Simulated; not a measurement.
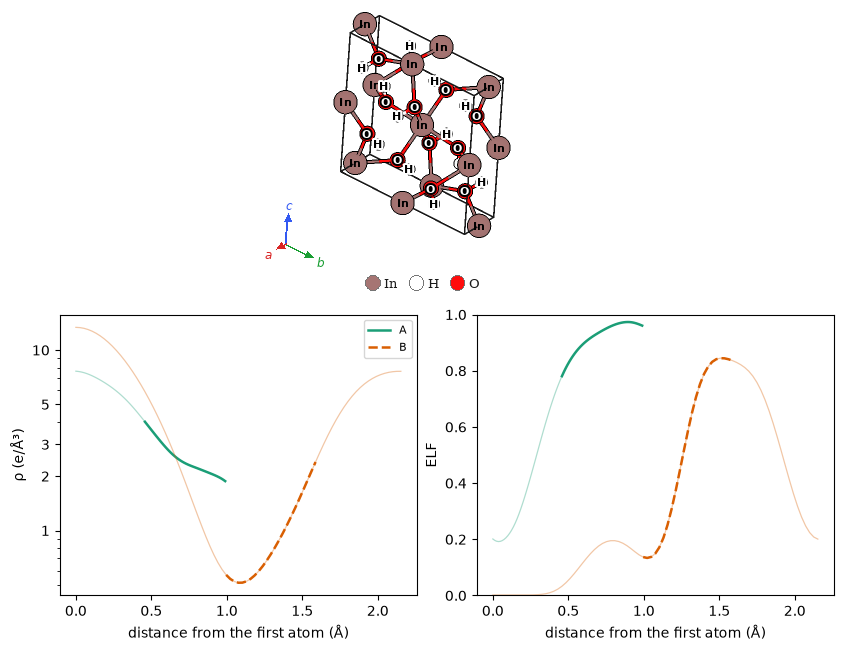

Figure. InH₃O₃. Valence electron density and electron localisation function along straight lines between neighbouring atoms. Thin, pale parts lie inside the atomic spheres. The structure is drawn too.

Space group R-3; a structure from a database of computed crystals, not necessarily the ambient phase.

Method: DFT, r2SCAN, plane-wave PAW, default files, scalar-relativistic.

The density is the valence pseudo-density of a PAW calculation; it isn't the true density close to the nuclei.

Which curve belongs to which contact (In–O and O–H)? The first atom named is at distance zero.

Curve A: O–H (0.99 Å): ρ at the midpoint is about 3.7 e/Å³; the ELF climbs to about 1 towards the hydrogen, as it does in any bond to H; an ordinary covalent bond to hydrogen. Curve B: In–O (2.15 Å): ρ at the midpoint is about 0.51 e/Å³; the ELF peaks at about 0.85 in the valence shell of O, 0.6 Å from its nucleus, and is about 0.15 at the midpoint: no localised pair shows between them.

The run behind this (28 atoms in its input) took 50 s of wall time on one thread of Intel Xeon Platinum 8375C (Ice Lake). Command: `dft run input.yaml --threads 1 --pin off --max-ram 2560MiB --backend cpu --events-out ev --progress --plain --runs-dir out`. The host was shared, so the time is rough. The program was a development build.
